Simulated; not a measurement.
System: MnPt₃, space group Pm-3m (No. 221).

The given structure:
```
CELL_PARAMETERS angstrom
3.89700 0.00000 0.00000
0.00000 3.89700 0.00000
0.00000 0.00000 3.89700
ATOMIC_POSITIONS crystal
Mn 0.00000 0.00000 0.00000
Pt 0.00000 0.50000 0.50000
Pt 0.50000 0.00000 0.50000
Pt 0.50000 0.50000 0.00000
```

How it was computed, with an electronic-structure code: plane-wave density functional theory, PAW datasets, Gaussian smearing 0.05 eV: magnetic starts at the geometry given; energies counted from the first row's state on a like mesh; signs (u up, d down) over the magnetic atoms in order. Level: PBE, collinear spin.

```csv
setting,value
PAW set,soft_2
wave cutoff,420 eV
k mesh of first row,10×10×10
```

Key: 1 = ferromagnetic (signs u); 2 = no spin polarisation; 3 = small parallel starting moments (signs u).

Predict the energy relative to the first start of each magnetic start.

Among these starts the lowest are no. 1 and no. 3, which are equal within what the calculation resolves; no. 2 is 366 meV/atom higher. In rising order: no. 1 (0), no. 3 (0), no. 2 (366), in meV/atom. The largest moment, in μB, is 3.757 for no. 1, 0.000 for no. 2 and 3.757 for no. 3. The pressure, in GPa, is 5.32 for no. 1, −5.21 for no. 2 and 5.32 for no. 3.

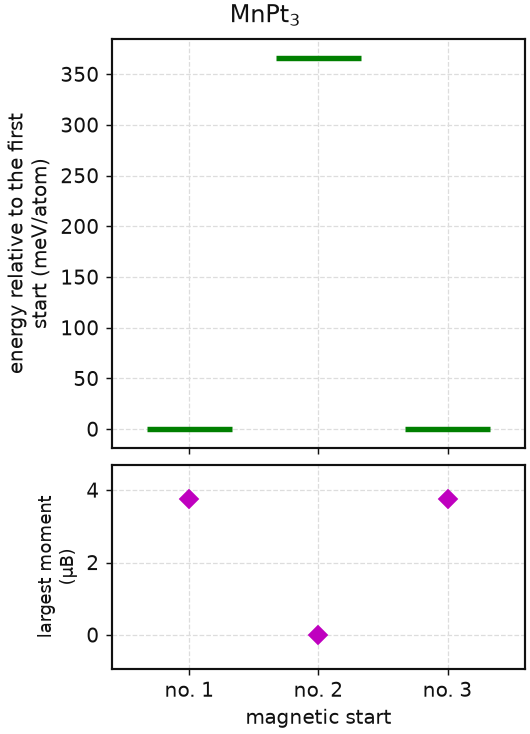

Run times: 3 of the runs behind this (PBE single point; inputs of 4 atoms) took 3.6 to 16 s of wall time each, on 4 threads of Intel Xeon at 2.5 GHz (Skylake/Cascade Lake). Launch command: `dft run input.yaml --threads 4 --pin off --max-ram 9216MiB --backend cpu --events-out ev --progress --plain --runs-dir out`. The hosts were shared with other jobs. The program was a development build.
